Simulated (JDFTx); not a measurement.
# BN (F-43m) in JDFTx: equation of state

Aim: energy against volume of BN in PBE, for its equilibrium volume and stiffness.

Everything below comes from runs of JDFTx 1.7.0 (patched build). Logs are shortened: lines on timing, memory, paths and dates and some standing lists are left out, and cuts for length are marked. The log counts tension as positive stress, the text compression.

**The experiment to reproduce.**

From “Effect of nanostructuration on compressibility of cubic BN”, 2012, arxiv:1208.3664, for a bulk crystal of BN at 300 K: bulk modulus 395 ± 2 GPa.

The runs below are set against these values where they give the same quantity.

## Step 1: The crystal as given

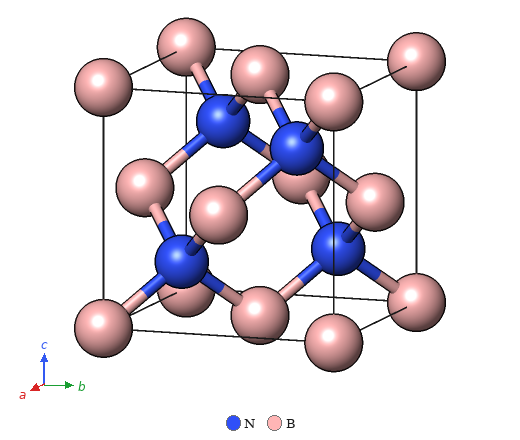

The structure, seen slightly off an axis (nitrogen blue, boron pink).

The cell is a database's computed one.

## Step 2: Equation of state, PBE, 5.60 Å³/atom (volume scaled by 0.94)

Input file BN.in:

```
lattice \
    0.0000000000     3.3561358239     3.3561358239 \
    3.3561358239     0.0000000000     3.3561358239 \
    3.3561358239     3.3561358239     0.0000000000
coords-type Lattice
ion N      0.2500000000     0.2500000000     0.2500000000 1
ion B      0.0000000000     0.0000000000     0.0000000000 1

ion-species pseudo/N.upf
ion-species pseudo/B.upf
elec-cutoff 42 336
elec-ex-corr gga-PBE
kpoint-folding 13 13 13
elec-smearing Fermi 0.0018374661
elec-n-bands 9
electronic-SCF nIterations 100 energyDiffThreshold 1e-09
electronic-minimize nIterations 30 energyDiffThreshold 1e-7
forces-output-coords Cartesian

dump-name run.$VAR
dump End Ecomponents EigStats BandEigs Kpoints Forces Stress
```

Potentials or basis: PseudoDojo-SR-PBE-0.5-standard with smoothed tails.

Command:

```console
$ jdftx -c 1 -i BN.in -o BN.out
```

Output:

```text
*************** JDFTx 1.7.0 (patched build) ***************

Input parsed successfully to the following command list (including defaults):
[... the input with its defaults ...]

---------- Setting up symmetries ----------

Found 48 point-group symmetries of the bravais lattice
Found 24 space-group symmetries with basis
Applied RMS atom displacement 0 bohrs to make symmetries exact.

---------- Initializing the Grid ----------
R =
[            0      3.35614      3.35614  ]
[      3.35614            0      3.35614  ]
[      3.35614      3.35614            0  ]
unit cell volume = 75.6047
G =
[  -0.936074   0.936074   0.936074  ]
[   0.936074  -0.936074   0.936074  ]
[   0.936074   0.936074  -0.936074  ]
Minimum fftbox size, Smin = [  40  40  40  ]
Chosen fftbox size, S = [  40  40  40  ]

---------- Initializing tighter grid for wavefunction operations ----------
R =
[            0      3.35614      3.35614  ]
[      3.35614            0      3.35614  ]
[      3.35614      3.35614            0  ]
unit cell volume = 75.6047
G =
[  -0.936074   0.936074   0.936074  ]
[   0.936074  -0.936074   0.936074  ]
[   0.936074   0.936074  -0.936074  ]
Minimum fftbox size, Smin = [  28  28  28  ]
Chosen fftbox size, S = [  28  28  28  ]

---------- Exchange Correlation functional ----------
Initalized PBE GGA exchange.
Initalized PBE GGA correlation.

---------- Setting up pseudopotentials ----------
Width of ionic core gaussian charges (only for fluid interactions / plotting) set to 0

Reading pseudopotential file 'pseudo/N.upf':
  'N' pseudopotential, 'PBE' functional
  Generated using ONCVPSP code by D. R. Hamann
  5 valence electrons, 2 orbitals, 4 projectors, 1001 radial grid points, with lMax = 1
    2S    l: 0   occupation:  2.0   eigenvalue: -0.682907
    2P    l: 1   occupation:  3.0   eigenvalue: -0.260548
  Core radius for overlap checks: 1.31 bohrs.

Reading pseudopotential file 'pseudo/B.upf':
  'B' pseudopotential, 'PBE' functional
  Generated using ONCVPSP code by D. R. Hamann
  3 valence electrons, 2 orbitals, 4 projectors, 1001 radial grid points, with lMax = 1
    2S    l: 0   occupation:  2.0   eigenvalue: -0.347027
    2P    l: 1   occupation:  1.0   eigenvalue: -0.132548
  Core radius for overlap checks: 1.18 bohrs.

Initialized 2 species with 2 total atoms.

Folded 1 k-points by 13x13x13 to 2197 k-points.

---------- Setting up k-points, bands, fillings ----------
Adding inversion symmetry to k-mesh for non-inversion-symmetric unit cell.
Reduced to 84 k-points under symmetry.
Computing the number of bands and number of electrons
Calculating initial fillings.
nElectrons:   8.000000   nBands: 9   nStates: 84

----- Setting up reduced wavefunction bases (one per k-point) -----
average nbasis = 982.718 , ideal nbasis = 982.916

---------- Setting up ewald sum ----------
Optimum gaussian width for ewald sums = 1.524299 bohr.
Real space sum over 1331 unit cells with max indices [  5  5  5  ]
Reciprocal space sum over 2197 terms with max indices [  6  6  6  ]

---------- Allocating electronic variables ----------
Initializing wave functions:  linear combination of atomic orbitals
Note: number of bands (9) exceeds available atomic orbitals (8)
N pseudo-atom occupations:   s ( 2 )  p ( 3 )
B pseudo-atom occupations:   s ( 2 )  p ( 1 )
	FillingsUpdate:  mu: +0.662194101  nElectrons: 8.000000
LCAOMinimize: Iter:   0  F: -12.8263880885999786  |grad|_K:  4.447e-03  alpha:  1.000e+00
	FillingsUpdate:  mu: +0.649558909  nElectrons: 8.000000
LCAOMinimize: Iter:   1  F: -12.8564058703050392  |grad|_K:  2.264e-04  alpha:  4.230e-01  linmin: -4.926e-01  cgtest:  6.743e-01
LCAOMinimize: Encountered beta<0, resetting CG.
[... 6 lines of inner loops ...]
LCAOMinimize: Iter:   4  F: -12.8565432519192484  |grad|_K:  3.551e-07  alpha:  5.749e-01  linmin: -7.572e-06  cgtest:  1.344e-06
	FillingsUpdate:  mu: +0.648725774  nElectrons: 8.000000
LCAOMinimize: Iter:   5  F: -12.8565432522364560  |grad|_K:  9.233e-09  alpha:  7.394e-01  linmin: -9.281e-04  cgtest:  2.986e-03
LCAOMinimize: Converged (|Delta F|<1.000000e-06 for 2 iters).

-------- Electronic minimization -----------
Will mix electronic density at each iteration.
	FillingsUpdate:  mu: +0.648725774  nElectrons: 8.000000
	FillingsUpdate:  mu: +0.560722049  nElectrons: 8.000000
SCF: Cycle:  0   F: -12.907740787622183   dF: -5.120e-02   |Residual|: 5.086e-02   |deigs|: 2.322e-01
	FillingsUpdate:  mu: +0.562636545  nElectrons: 8.000000
SCF: Cycle:  1   F: -12.908075500662056   dF: -3.347e-04   |Residual|: 2.606e-02   |deigs|: 1.167e-02
	FillingsUpdate:  mu: +0.565286640  nElectrons: 8.000000
SCF: Cycle:  2   F: -12.908130660187499   dF: -5.516e-05   |Residual|: 2.259e-03   |deigs|: 4.205e-03
	FillingsUpdate:  mu: +0.565565668  nElectrons: 8.000000
SCF: Cycle:  3   F: -12.908131740833829   dF: -1.081e-06   |Residual|: 1.083e-03   |deigs|: 3.601e-04
	FillingsUpdate:  mu: +0.565757328  nElectrons: 8.000000
SCF: Cycle:  4   F: -12.908131965275254   dF: -2.244e-07   |Residual|: 1.033e-04   |deigs|: 1.533e-04
	FillingsUpdate:  mu: +0.565762979  nElectrons: 8.000000
SCF: Cycle:  5   F: -12.908131979640219   dF: -1.436e-08   |Residual|: 3.298e-05   |deigs|: 4.695e-05
	FillingsUpdate:  mu: +0.565769461  nElectrons: 8.000000
SCF: Cycle:  6   F: -12.908131982915046   dF: -3.275e-09   |Residual|: 7.018e-06   |deigs|: 3.469e-05
	FillingsUpdate:  mu: +0.565770724  nElectrons: 8.000000
SCF: Cycle:  7   F: -12.908131983550154   dF: -6.351e-10   |Residual|: 3.157e-06   |deigs|: 3.225e-05
	FillingsUpdate:  mu: +0.565770522  nElectrons: 8.000000
SCF: Cycle:  8   F: -12.908131983707356   dF: -1.572e-10   |Residual|: 1.634e-06   |deigs|: 2.834e-05
SCF: Converged (|Delta E|<1.000000e-09 for 2 iters).

Setting wave functions to eigenvectors of Hamiltonian

# Stress tensor in Cartesian coordinates [Eh/a0^3]:
[ -0.000843076            0            0  ]
[            0 -0.000843076            0  ]
[            0            0 -0.000843076  ]

# Ionic positions in lattice coordinates:
ion N   0.250000000000000   0.250000000000000   0.250000000000000 1
ion B   0.000000000000000   0.000000000000000   0.000000000000000 1

# Forces in Cartesian coordinates:
force N   0.000000000000000   0.000000000000000   0.000000000000000 1
force B   0.000000000000000  -0.000000000000000  -0.000000000000000 1

# Energy components:
   Eewald =      -13.4040604330791133
       EH =        1.7427525753419775
     Eloc =       -5.7997667452233737
      Enl =       -1.0972171387377665
      Exc =       -4.4125948272389337
 Exc_core =        0.4926725821643281
       KE =        9.5700820030655240
-------------------------------------
     Etot =      -12.9081319837073547
       TS =        0.0000000000000013
-------------------------------------
        F =      -12.9081319837073565

IonicMinimize: Iter:   0  F: -12.908131983707356  |grad|_K:  8.772e-37
IonicMinimize: Converged (|grad|_K<1.000000e-04).

#--- Lowdin population analysis ---
# oxidation-state N -0.324
# oxidation-state B +0.351

Dumping 'run.eigStats' ...
	eMin: -0.323433 at state 0 ( [ +0.000000 +0.000000 +0.000000 ] spin 0 )
	HOMO: +0.441721 at state 0 ( [ +0.000000 +0.000000 +0.000000 ] spin 0 )
	mu  : +0.565771
	LUMO: +0.613614 at state 47 ( [ +0.000000 +0.461538 +0.461538 ] spin 0 )
	eMax: +1.388072 at state 0 ( [ +0.000000 +0.000000 +0.000000 ] spin 0 )
	HOMO-LUMO gap: +0.171894
	Optical gap  : +0.335733 at state 0 ( [ +0.000000 +0.000000 +0.000000 ] spin 0 )
Done!
[note: mu as printed may lie anywhere between the filled and the empty levels]
```

Wall time 55 s (1 thread of AMD EPYC, shared host); peak memory 0.07 GiB.

What came out:

- Free energy: -351.2482 eV
- Pressure: 24.8 GPa
- Band gap on the k mesh: 4.68 eV, indirect (least direct gap 9.14 eV)
- Loewdin charges: N -0.32; B +0.35 e

Caveat: an odd mesh through Γ misses points on the zone boundary, where band edges often lie.

## Step 3: Equation of state, PBE, 5.72 Å³/atom (volume scaled by 0.96)

Edit BN.in of step 2 so:

```diff
@@ -1,5 +1,5 @@
 lattice \
-    0.0000000000     3.3561358239     3.3561358239 \
-    3.3561358239     0.0000000000     3.3561358239 \
-    3.3561358239     3.3561358239     0.0000000000
+    0.0000000000     3.3797713619     3.3797713619 \
+    3.3797713619     0.0000000000     3.3797713619 \
+    3.3797713619     3.3797713619     0.0000000000
 coords-type Lattice
```

Potentials or basis: PseudoDojo-SR-PBE-0.5-standard with smoothed tails.

Command:

```console
$ jdftx -c 1 -i BN.in -o BN.out
```

It took 57 s on 1 thread of AMD EPYC, shared host; peak memory 0.07 GiB.

The run converged. Its results:

| Quantity | Value |
| --- | --- |
| Free energy | -351.2780 eV |
| Pressure | 15.5 GPa |
| Band gap on the k mesh | 4.65 eV, indirect (least direct gap 9.03 eV) |
| Loewdin charges | N -0.33; B +0.35 e |

Caveat: an odd mesh through Γ misses points on the zone boundary, where band edges often lie.

## Step 4: Equation of state, PBE, 5.84 Å³/atom (volume scaled by 0.98)

Edit BN.in of step 3 so:

```diff
@@ -1,5 +1,5 @@
 lattice \
-    0.0000000000     3.3797713619     3.3797713619 \
-    3.3797713619     0.0000000000     3.3797713619 \
-    3.3797713619     3.3797713619     0.0000000000
+    0.0000000000     3.4030808665     3.4030808665 \
+    3.4030808665     0.0000000000     3.4030808665 \
+    3.4030808665     3.4030808665     0.0000000000
 coords-type Lattice
```

Command:

```console
$ jdftx -c 1 -i BN.in -o BN.out
```

Wall time 54 s (1 thread of AMD EPYC, shared host); peak memory 0.07 GiB.

It converged, with:

- Free energy: -351.2946 eV
- Pressure: 7.0 GPa
- Band gap on the k mesh: 4.62 eV, indirect (least direct gap 8.93 eV)
- Loewdin charges: N -0.33; B +0.35 e

Caveat: an odd mesh through Γ misses points on the zone boundary, where band edges often lie.

## Step 5: Equation of state, PBE, 5.96 Å³/atom

Edit BN.in of step 4 so:

```diff
@@ -1,5 +1,5 @@
 lattice \
-    0.0000000000     3.4030808665     3.4030808665 \
-    3.4030808665     0.0000000000     3.4030808665 \
-    3.4030808665     3.4030808665     0.0000000000
+    0.0000000000     3.4260753537     3.4260753537 \
+    3.4260753537     0.0000000000     3.4260753537 \
+    3.4260753537     3.4260753537     0.0000000000
 coords-type Lattice
```

Command:

```console
$ jdftx -c 1 -i BN.in -o BN.out
```

It took 52 s on 1 thread of AMD EPYC, shared host; peak memory 0.07 GiB.

It converged, with:

```yaml
Free_energy: -351.2992 eV
Pressure: -0.7 GPa
Band_gap_on_the_k_mesh: 4.60 eV, indirect (least direct gap 8.83 eV)
Loewdin_charges: N -0.33; B +0.35 e
```

Caveat: an odd mesh through Γ misses points on the zone boundary, where band edges often lie.

## Step 6: Equation of state, PBE, 6.08 Å³/atom (volume scaled by 1.02)

Edit BN.in of step 5 so:

```diff
@@ -1,5 +1,5 @@
 lattice \
-    0.0000000000     3.4260753537     3.4260753537 \
-    3.4260753537     0.0000000000     3.4260753537 \
-    3.4260753537     3.4260753537     0.0000000000
+    0.0000000000     3.4487652558     3.4487652558 \
+    3.4487652558     0.0000000000     3.4487652558 \
+    3.4487652558     3.4487652558     0.0000000000
 coords-type Lattice
```

Potentials or basis: PseudoDojo-SR-PBE-0.5-standard with smoothed tails.

Command:

```console
$ jdftx -c 1 -i BN.in -o BN.out
```

Run time: 53 s. Hardware: 1 thread of AMD EPYC, shared host; peak memory 0.08 GiB.

The run converged. Its results:

- Free energy: -351.2928 eV
- Pressure: -7.8 GPa
- Band gap on the k mesh: 4.57 eV, indirect (least direct gap 8.74 eV)
- Loewdin charges: N -0.33; B +0.35 e

Caveat: an odd mesh through Γ misses points on the zone boundary, where band edges often lie.

## Step 7: Equation of state, PBE, 6.20 Å³/atom (volume scaled by 1.04)

Edit BN.in of step 6 so:

```diff
@@ -1,5 +1,5 @@
 lattice \
-    0.0000000000     3.4487652558     3.4487652558 \
-    3.4487652558     0.0000000000     3.4487652558 \
-    3.4487652558     3.4487652558     0.0000000000
+    0.0000000000     3.4711604628     3.4711604628 \
+    3.4711604628     0.0000000000     3.4711604628 \
+    3.4711604628     3.4711604628     0.0000000000
 coords-type Lattice
```

Command:

```console
$ jdftx -c 1 -i BN.in -o BN.out
```

Run time: 50 s. Hardware: 1 thread of AMD EPYC, shared host; peak memory 0.08 GiB.

It converged, with:

```
Free energy            : -351.2764 eV
Pressure               : -14.2 GPa
Band gap on the k mesh : 4.54 eV, indirect (least direct gap 8.64 eV)
Loewdin charges        : N -0.33; B +0.35 e
```

Caveat: an odd mesh through Γ misses points on the zone boundary, where band edges often lie.

## Step 8: Equation of state, PBE, 6.32 Å³/atom (volume scaled by 1.06)

Edit BN.in of step 7 so:

```diff
@@ -1,5 +1,5 @@
 lattice \
-    0.0000000000     3.4711604628     3.4711604628 \
-    3.4711604628     0.0000000000     3.4711604628 \
-    3.4711604628     3.4711604628     0.0000000000
+    0.0000000000     3.4932703613     3.4932703613 \
+    3.4932703613     0.0000000000     3.4932703613 \
+    3.4932703613     3.4932703613     0.0000000000
 coords-type Lattice
```

Command:

```console
$ jdftx -c 1 -i BN.in -o BN.out
```

It took 51 s on 1 thread of AMD EPYC, shared host; peak memory 0.09 GiB.

The run converged. Its results:

| Property | Result |
| --- | --- |
| Free energy | -351.2509 eV |
| Pressure | -20.0 GPa |
| Band gap on the k mesh | 4.52 eV, indirect (least direct gap 8.55 eV) |
| Loewdin charges | N -0.33; B +0.36 e |

Caveat: an odd mesh through Γ misses points on the zone boundary, where band edges often lie.

## Step 9: Equation of state, PBE

Potentials or basis: PseudoDojo-SR-PBE-0.5-standard with smoothed tails.

No new run: the results of the series are fitted here.

What came out:

```yaml
Equilibrium_volume: 5.95 Å³/atom
Bulk_modulus: 371 GPa
Pressure_derivative_of_the_bulk_modulus: 3.7
```

Energy against volume, from the lowest point:
```
volume (Å³/atom)  energy (meV/atom)
           5.602              25.52
           5.721              10.59
           5.840               2.28
           5.959               0.00
           6.078               3.21
           6.198              11.41
           6.317              24.16
```

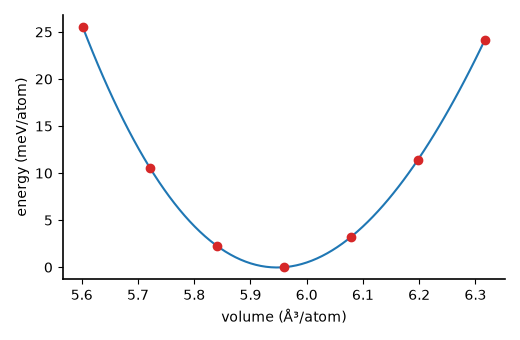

E(V) and its fit.

PBE usually gives volumes a little too large and moduli too small.

## Step 10: How close it comes

Step 9. Against the measured bulk modulus of BN, 395 GPa (300 K; quoted in “Effect of nanostructuration on compressibility of cubic BN”, 2012, arxiv:1208.3664), the calculated 371 GPa is off by -6.0 %. The fit is for a static lattice scaled at fixed shape and fixed fractional positions.
